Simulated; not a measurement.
## Nudged elastic band, with input and output: Zr4HS12 (charge +1) (part 2 of 2)

Continued. System: Zr4HS12 (defect cell, 17 atoms in the cell, total charge +1). Method: DFT PBE+D3(BJ), scalar-relativistic, plane waves, PAW, no spin polarisation; cutoff 420 eV, 3×3×2 k-mesh, Gaussian smearing of 0.02 eV. The structure derives from a Materials Project entry. It belongs to a series of runs on one base structure; here: climbing-image band for the jump of H by 1.05 A.

Geometry of the input (Å; fractional positions):
```
5.0855  3.6095  0.0219
5.0855  -3.6095  0.0219
1.1284  0.0000  -8.8280
Zr 0.5192  0.7668  0.3434
Zr 0.0147  0.2665  0.3440
Zr 0.4805  0.2374  0.6530
Zr 0.9978  0.7212  0.6483
S  0.8118  0.0546  0.8319
S  0.3203  0.5637  0.8306
S  0.1850  0.9354  0.1644
S  0.6867  0.4362  0.1630
S  0.2432  0.9945  0.5557
S  0.7449  0.4936  0.5576
S  0.7557  0.0033  0.4462
S  0.2612  0.5049  0.4399
S  0.3897  0.1429  0.1718
S  0.8921  0.6399  0.1706
S  0.5937  0.8621  0.8373
S  0.1103  0.3635  0.8318
H  0.4935  0.8886  -0.0174
```

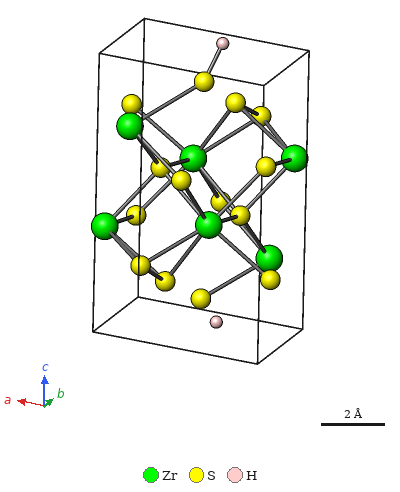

Figure 1. The input geometry (ball-and-stick view of the cell of the calculation, seen at an oblique angle). An atom can appear more than once, as a periodic image.

## Output, continued
```
--- Forces (eV/Å), atoms counted from 1 ---
  atom   1  Zr    -0.00314599    -0.00000028     0.01854847
  atom   2  Zr     0.00576594     0.00000031     0.02834930
  atom   3  Zr     0.00120485    -0.02479797    -0.00496743
  atom   4  Zr     0.00120387     0.02479792    -0.00496732
  atom   5  S     -0.02483027     0.00000025    -0.01841209
  atom   6  S     -0.01145906    -0.00000012    -0.00802660
  atom   7  S      0.00000416     0.00277076     0.01958098
  atom   8  S      0.00000260    -0.00277067     0.01958118
  atom   9  S      0.00099625     0.00095412     0.00210450
  atom  10  S      0.00099894    -0.00095419     0.00210480
  atom  11  S      0.00752512    -0.00000026    -0.03695890
  atom  12  S      0.00528525    -0.00000029    -0.02037156
  atom  13  S     -0.00187820    -0.00270588     0.01593859
  atom  14  S     -0.00187851     0.00270624     0.01593817
  atom  15  S      0.01025999    -0.00000077    -0.02416734
  atom  16  S      0.00818806    -0.00000017    -0.01462979
  atom  17  H      0.00175626     0.00000052     0.01031509
  max |Σ_I F_I| component: 3.99e-5 eV/Å
--- Band table (eV; the first three rows and the last of 9) ---
  k-point 0: bands = ["-40.8060", "-40.7921", "-40.5661", "-40.5072", "-19.0895", "-18.9401", "-18.9175", "-18.8129", "-18.8007", "-18.7645", "-18.7330", "-18.7104", "-18.6423", "-18.5524", "-18.5171", "-18.4553", "-7.7724", "-6.7492", "-6.6083", "-6.2046", "-4.5108", "-3.7356", "-3.5845", "-3.5059", "-3.3726", "-2.6842", "-2.4547", "-1.9933", "0.8634", "2.1517", "2.4497", "2.7542", "2.9768", "3.3786", "3.6321", "3.8583", "4.1262", "4.3425", "4.3560", "4.5182", "4.6216", "4.6734", "4.9001", "4.9841", "5.2858", "5.4228", "5.8184", "5.8665", "5.9687", "6.2082", "6.4087", "6.4437", "6.8206", "7.0199", "7.0760", "7.3088", "7.5025", "7.6256", "7.8126", "7.8137", "8.8862", "9.1893", "9.5496", "9.6610", "10.8986", "11.0502", "11.2663", "11.2857", "11.4367", "11.4920", "11.6770", "11.8313", "11.9567", "12.1003", "12.1097", "12.2211", "12.2325"]
  k-point 1: bands = ["-40.8032", "-40.7948", "-40.5656", "-40.5077", "-19.0389", "-18.9459", "-18.9239", "-18.8461", "-18.7658", "-18.7598", "-18.7328", "-18.6991", "-18.6485", "-18.6091", "-18.5165", "-18.4560", "-7.7195", "-6.7047", "-6.5484", "-6.3172", "-4.3607", "-3.9079", "-3.7231", "-3.4765", "-3.4140", "-2.5590", "-2.5023", "-2.1805", "0.9532", "2.5379", "2.9330", "3.0506", "3.3448", "3.5468", "3.7339", "3.8362", "3.9900", "4.0627", "4.2258", "4.2793", "4.4852", "4.6110", "4.8544", "5.0072", "5.2887", "5.4320", "5.4954", "5.7971", "5.9154", "6.1571", "6.4013", "6.4635", "6.7080", "6.8902", "6.9632", "7.1392", "7.2045", "7.2465", "7.3103", "7.5493", "9.5243", "9.8699", "10.1759", "10.3787", "10.5783", "10.8051", "11.0056", "11.1045", "11.2190", "11.2916", "11.4537", "11.5375", "11.6823", "11.9543", "12.1097", "12.1698", "12.2247"]
  k-point 2: bands = ["-40.8032", "-40.7948", "-40.5656", "-40.5077", "-19.0389", "-18.9459", "-18.9239", "-18.8461", "-18.7657", "-18.7598", "-18.7328", "-18.6991", "-18.6485", "-18.6091", "-18.5165", "-18.4560", "-7.7175", "-6.6983", "-6.5612", "-6.3171", "-4.3450", "-3.9129", "-3.7239", "-3.4843", "-3.4107", "-2.5577", "-2.4997", "-2.1847", "0.9468", "2.5478", "2.8928", "2.9959", "3.2780", "3.6771", "3.7954", "3.8862", "3.9764", "4.1021", "4.2122", "4.3357", "4.4578", "4.5894", "4.7941", "5.0245", "5.2701", "5.3339", "5.4801", "5.8431", "6.0094", "6.1924", "6.3536", "6.4739", "6.7505", "6.8736", "6.9597", "7.0569", "7.1460", "7.1910", "7.3374", "7.5369", "9.5559", "9.8662", "10.1821", "10.4206", "10.6373", "10.8143", "11.0472", "11.1670", "11.2744", "11.4008", "11.4355", "11.5658", "11.6308", "11.8259", "11.9902", "12.0336", "12.2332"]
  k-point 8: bands = ["-40.8031", "-40.7949", "-40.5656", "-40.5077", "-19.0393", "-18.9462", "-18.9232", "-18.8464", "-18.7770", "-18.7440", "-18.7403", "-18.6965", "-18.6493", "-18.6082", "-18.5184", "-18.4544", "-7.6922", "-6.6887", "-6.4637", "-6.4024", "-4.1641", "-4.0527", "-3.9009", "-3.5801", "-3.4433", "-2.7944", "-2.3633", "-1.8379", "0.9478", "2.2914", "2.6843", "3.0557", "3.4318", "3.7035", "3.8183", "4.0594", "4.1612", "4.2450", "4.2756", "4.3756", "4.5578", "4.8344", "4.9126", "5.0457", "5.1231", "5.3904", "5.7067", "5.9587", "6.0633", "6.1717", "6.2868", "6.3873", "6.4563", "6.5483", "6.6361", "6.9423", "7.1705", "7.2441", "7.2883", "7.5009", "9.0068", "9.4903", "9.8980", "10.1214", "10.4878", "10.9047", "10.9752", "11.1470", "11.2758", "11.4611", "11.5205", "11.6785", "11.7780", "11.8746", "12.2553", "12.4362", "12.5390"]
this run last wrote the band of iteration 4 to [file]
--- NEB band (7 images, 4 band iterations, 157 SCF iterations) ---
  forward barrier  = 0.007784 eV
  backward barrier = 0.007784 eV
  lagrangian_above_aufbau_ev (what the smearing adds, to first order; not taken off the barriers): saddle image -0.000000 eV, end points -0.000000 and -0.000000 eV
  climbing image's point = of an order that was not read
  energies are F+E_penalty+E_count in eV, relative to image 0
  image     s (Å)  Δ vs image 0  max|band force component| (eV/Å)
      0    0.0000      0.000000                                 —
      1    0.1760      0.002306                          2.675e-2
      2    0.3521      0.006059                          3.353e-2
  *   3    0.5282      0.007784                          3.696e-2
      4    0.7043      0.006059                          3.353e-2
      5    0.8803      0.002306                          2.675e-2
      6    1.0564      0.000000                                 —
  climbing-image geometry (image 3):
  cell:  # Å, volume = 324.2725 Å³
    - [5.0855085963, 3.6094684818, 0.0218585252]
    - [5.0855085963, -3.6094684818, 0.0218585252]
    - [1.1283849132, 0.0, -8.8280336076]
  atoms:
    - { symbol: Zr, position: [0.5173261380615896, 0.7673261961271277, 0.34397635626081646] }
    - { symbol: Zr, position: [0.015058986592456934, 0.2650590336593054, 0.3442816854386493] }
    - { symbol: Zr, position: [0.47578014174030264, 0.24260469177857386, 0.6509872448490677] }
    - { symbol: Zr, position: [0.9926046211575245, 0.7257802339787917, 0.6509872670357499] }
    - { symbol: S, position: [0.8108061855893514, 0.060806251875969386, 0.8298328736486483] }
    - { symbol: S, position: [0.31825175066473393, 0.5682518022780798, 0.8295843975867719] }
    - { symbol: S, position: [0.1853048100300466, 0.9355034926814286, 0.1639609824437153] }
    - { symbol: S, position: [0.6855034537509791, 0.43530488047052945, 0.16396097730683165] }
    - { symbol: S, position: [0.24272417290526824, 0.9947347160901285, 0.5566477628939147] }
    - { symbol: S, position: [0.7447346482311085, 0.49272419390250743, 0.5566477587963954] }
    - { symbol: S, position: [0.7537751620668851, 0.0037751971169540655, 0.4461874211446164] }
    - { symbol: S, position: [0.25738623438295055, 0.5073862943428231, 0.44006514092228577] }
    - { symbol: S, position: [0.3895195069274158, 0.14161270362305806, 0.17154609044406435] }
    - { symbol: S, position: [0.8916126675670009, 0.639519582118069, 0.1715461002893483] }
    - { symbol: S, position: [0.6056569693187428, 0.8556568820972981, 0.8333084234561404] }
    - { symbol: S, position: [0.11287689262165387, 0.36287693184499586, 0.8329094656248011] }
    - { symbol: H, position: [0.56372345089199, 0.8137227085143607, -0.014319687941815928] }
```

## The last band as extended XYZ (Å, eV, eV/Å)
```
17
Lattice="5.0855 3.6095 0.0219 5.0855 -3.6095 0.0219 1.1284 0.0000 -8.8280" Properties=species:S:1:pos:R:3:forces:R:3 image=0 energy=-27609.21408
Zr    6.9275   -0.8935   -3.0038   -0.0026  -0.0011  -0.0013
Zr    1.8185   -0.9089   -3.0311   -0.0004  -0.0059  -0.0052
Zr    4.3877    0.8772   -5.7493   -0.0022   0.0011  -0.0001
Zr    9.4733    0.9983   -5.6860    0.0038   0.0025   0.0036
S     5.3446    2.7330   -7.3250   -0.0019  -0.0001  -0.0009
S     5.4329   -0.8788   -7.3135   -0.0001  -0.0030  -0.0002
S     5.8837   -2.7085   -1.4269   -0.0018   0.0024   0.0018
S     5.8941    0.9043   -1.4143    0.0010   0.0014  -0.0024
S     6.9208   -2.7118   -4.8783    0.0002  -0.0018   0.0001
S     6.9278    0.9071   -4.8950    0.0003   0.0019  -0.0008
S     4.3630    2.7157   -3.9227    0.0010  -0.0004   0.0003
S     4.3922   -0.8795   -3.8664   -0.0004   0.0019   0.0011
S     2.9026    0.8907   -1.5051    0.0016   0.0013  -0.0001
S     7.9834    0.9101   -1.4723    0.0009  -0.0008   0.0036
S     8.3484   -0.9686   -7.3600   -0.0016   0.0015  -0.0013
S     3.3479   -0.9138   -7.3324    0.0012  -0.0006  -0.0003
H     7.0093   -1.4262    0.1836    0.0010  -0.0003   0.0021
17
Lattice="5.0855 3.6095 0.0219 5.0855 -3.6095 0.0219 1.1284 0.0000 -8.8280" Properties=species:S:1:pos:R:3:forces:R:3 image=1 energy=-27609.21177
Zr    6.9237   -0.8962   -3.0061   -0.0046   0.0003   0.0061
Zr    1.8149   -0.9066   -3.0321    0.0063   0.0012   0.0126
Zr    4.3886    0.8656   -5.7441   -0.0007  -0.0182   0.0048
Zr    9.4724    0.9863   -5.6945    0.0043   0.0129  -0.0061
S     5.3587    2.7229   -7.3144   -0.0146  -0.0019  -0.0089
S     5.4396   -0.8887   -7.3082   -0.0069  -0.0013  -0.0034
S     5.8828   -2.7069   -1.4250   -0.0033   0.0050   0.0140
S     5.8894    0.9048   -1.4184   -0.0001   0.0002   0.0090
S     6.9199   -2.7131   -4.8812    0.0017   0.0017   0.0011
S     6.9249    0.9090   -4.8920    0.0001  -0.0010  -0.0002
S     4.3585    2.7124   -3.9223    0.0071   0.0023  -0.0207
S     4.3885   -0.8885   -3.8679    0.0012   0.0059  -0.0053
S     2.8984    0.8932   -1.5047    0.0046  -0.0020   0.0097
S     7.9802    0.9099   -1.4752   -0.0017   0.0021   0.0088
S     8.3617   -0.9447   -7.3410    0.0036   0.0030  -0.0281
S     3.3545   -0.9082   -7.3380    0.0036   0.0071  -0.0090
H     7.0011   -1.2544    0.1669   -0.0006  -0.0173   0.0158
17
Lattice="5.0855 3.6095 0.0219 5.0855 -3.6095 0.0219 1.1284 0.0000 -8.8280" Properties=species:S:1:pos:R:3:forces:R:3 image=2 energy=-27609.20802
Zr    6.9218   -0.8990   -3.0078   -0.0042  -0.0011   0.0150
Zr    1.8134   -0.9043   -3.0329    0.0065   0.0015   0.0239
Zr    4.3886    0.8533   -5.7376   -0.0018  -0.0235  -0.0006
Zr    9.4725    0.9745   -5.7027    0.0054   0.0227  -0.0058
S     5.3666    2.7145   -7.3086   -0.0220  -0.0025  -0.0154
S     5.4432   -0.8960   -7.3052   -0.0105  -0.0012  -0.0066
S     5.8835   -2.7069   -1.4240   -0.0016   0.0054   0.0201
S     5.8866    0.9042   -1.4212    0.0004  -0.0003   0.0153
S     6.9201   -2.7138   -4.8842    0.0011   0.0010   0.0018
S     6.9227    0.9097   -4.8894    0.0007  -0.0012   0.0007
S     4.3565    2.7097   -3.9223    0.0083   0.0021  -0.0335
S     4.3865   -0.8963   -3.8683    0.0038   0.0048  -0.0152
S     2.8961    0.8945   -1.5042    0.0015  -0.0026   0.0143
S     7.9794    0.9100   -1.4784   -0.0028   0.0026   0.0143
S     8.3694   -0.9231   -7.3288    0.0080   0.0018  -0.0286
S     3.3581   -0.9046   -7.3414    0.0068   0.0061  -0.0135
H     6.9928   -1.0793    0.1588    0.0005  -0.0157   0.0138
17
Lattice="5.0855 3.6095 0.0219 5.0855 -3.6095 0.0219 1.1284 0.0000 -8.8280" Properties=species:S:1:pos:R:3:forces:R:3 image=3 energy=-27609.20629
Zr    6.9212   -0.9024   -3.0086   -0.0031   0.0000   0.0185
Zr    1.8130   -0.9024   -3.0332    0.0058   0.0000   0.0283
Zr    4.3879    0.8416   -5.7312    0.0012  -0.0248  -0.0050
Zr    9.4734    0.9631   -5.7094    0.0012   0.0248  -0.0050
S     5.3690    2.7071   -7.3067   -0.0248   0.0000  -0.0184
S     5.4444   -0.9024   -7.3042   -0.0115   0.0000  -0.0080
S     5.8849   -2.7078   -1.4230    0.0000   0.0028   0.0196
S     5.8849    0.9031   -1.4230    0.0000  -0.0028   0.0196
S     6.9212   -2.7144   -4.8871    0.0010   0.0010   0.0021
S     6.9212    0.9096   -4.8871    0.0010  -0.0010   0.0021
S     4.3560    2.7071   -3.9224    0.0075   0.0000  -0.0370
S     4.3858   -0.9024   -3.8682    0.0053   0.0000  -0.0204
S     2.8946    0.8948   -1.5028   -0.0019  -0.0027   0.0159
S     7.9802    0.9099   -1.4809   -0.0019   0.0027   0.0159
S     8.3718   -0.9024   -7.3245    0.0103   0.0000  -0.0242
S     3.3593   -0.9024   -7.3426    0.0082   0.0000  -0.0146
H     6.9889   -0.9024    0.1565    0.0018   0.0000   0.0103
17
Lattice="5.0855 3.6095 0.0219 5.0855 -3.6095 0.0219 1.1284 0.0000 -8.8280" Properties=species:S:1:pos:R:3:forces:R:3 image=4 energy=-27609.20802
Zr    6.9218   -0.9057   -3.0078   -0.0042   0.0011   0.0150
Zr    1.8134   -0.9005   -3.0329    0.0065  -0.0015   0.0239
Zr    4.3870    0.8303   -5.7245    0.0054  -0.0227  -0.0058
Zr    9.4741    0.9514   -5.7157   -0.0018   0.0235  -0.0006
S     5.3666    2.6997   -7.3086   -0.0220   0.0025  -0.0154
S     5.4432   -0.9088   -7.3053   -0.0105   0.0012  -0.0066
S     5.8866   -2.7090   -1.4212    0.0004   0.0003   0.0153
S     5.8835    0.9022   -1.4240   -0.0016  -0.0054   0.0201
S     6.9227   -2.7145   -4.8894    0.0007   0.0012   0.0007
S     6.9201    0.9090   -4.8842    0.0011  -0.0010   0.0018
S     4.3565    2.7045   -3.9223    0.0083  -0.0021  -0.0335
S     4.3865   -0.9085   -3.8683    0.0038  -0.0048  -0.0152
S     2.8939    0.8947   -1.5003   -0.0028  -0.0026   0.0143
S     7.9816    0.9103   -1.4823    0.0015   0.0026   0.0143
S     8.3694   -0.8816   -7.3288    0.0080  -0.0018  -0.0286
S     3.3581   -0.9002   -7.3414    0.0068  -0.0061  -0.0135
H     6.9928   -0.7255    0.1588    0.0005   0.0157   0.0138
17
Lattice="5.0855 3.6095 0.0219 5.0855 -3.6095 0.0219 1.1284 0.0000 -8.8280" Properties=species:S:1:pos:R:3:forces:R:3 image=5 energy=-27609.21177
Zr    6.9237   -0.9085   -3.0061   -0.0046  -0.0003   0.0061
Zr    1.8149   -0.8981   -3.0321    0.0063  -0.0012   0.0126
Zr    4.3869    0.8184   -5.7164    0.0043  -0.0129  -0.0061
Zr    9.4741    0.9391   -5.7222   -0.0007   0.0182   0.0048
S     5.3587    2.6913   -7.3144   -0.0146   0.0019  -0.0089
S     5.4396   -0.9161   -7.3082   -0.0069   0.0013  -0.0034
S     5.8894   -2.7096   -1.4184   -0.0001  -0.0002   0.0090
S     5.8828    0.9022   -1.4250   -0.0033  -0.0050   0.0140
S     6.9249   -2.7138   -4.8920    0.0001   0.0010  -0.0002
S     6.9199    0.9084   -4.8812    0.0017  -0.0017   0.0011
S     4.3585    2.7018   -3.9223    0.0071  -0.0023  -0.0207
S     4.3885   -0.9162   -3.8679    0.0012  -0.0059  -0.0053
S     2.8947    0.8948   -1.4970   -0.0017  -0.0021   0.0088
S     7.9839    0.9116   -1.4829    0.0046   0.0020   0.0097
S     8.3617   -0.8600   -7.3410    0.0036  -0.0030  -0.0281
S     3.3545   -0.8966   -7.3380    0.0036  -0.0071  -0.0090
H     7.0011   -0.5503    0.1669   -0.0006   0.0173   0.0158
17
Lattice="5.0855 3.6095 0.0219 5.0855 -3.6095 0.0219 1.1284 0.0000 -8.8280" Properties=species:S:1:pos:R:3:forces:R:3 image=6 energy=-27609.21408
Zr    6.9275   -0.9112   -3.0038   -0.0026   0.0011  -0.0013
Zr    1.8185   -0.8958   -3.0311   -0.0004   0.0059  -0.0052
Zr    4.3878    0.8064   -5.7078    0.0038  -0.0025   0.0036
Zr    9.4733    0.9275   -5.7274   -0.0022  -0.0011  -0.0001
S     5.3446    2.6812   -7.3250   -0.0019   0.0001  -0.0009
S     5.4329   -0.9259   -7.3135   -0.0001   0.0030  -0.0002
S     5.8941   -2.7090   -1.4143    0.0010  -0.0014  -0.0024
S     5.8837    0.9038   -1.4269   -0.0018  -0.0024   0.0018
S     6.9278   -2.7118   -4.8950    0.0003  -0.0019  -0.0008
S     6.9208    0.9071   -4.8783    0.0002   0.0018   0.0001
S     4.3630    2.6985   -3.9227    0.0010   0.0004   0.0003
S     4.3922   -0.9252   -3.8664   -0.0004  -0.0019   0.0011
S     2.8979    0.8947   -1.4941    0.0009   0.0008   0.0036
S     7.9881    0.9141   -1.4832    0.0016  -0.0013  -0.0001
S     8.3484   -0.8361   -7.3600   -0.0016  -0.0015  -0.0013
S     3.3479   -0.8910   -7.3324    0.0012   0.0006  -0.0003
H     7.0093   -0.3786    0.1836    0.0010   0.0003   0.0021
```

The PBE+D3(BJ) path search behind this (17 atoms in its input) took 3.1 min on 4 threads of Intel Xeon Platinum 8488C (Sapphire Rapids), with a peak memory of 1.9 GiB. The command was `dft run input.yaml --threads 4 --pin off --max-ram 10240MiB --backend cpu --events-out ev --progress --plain --runs-dir out`. The host was shared, so the time is rough. The program was a development build.
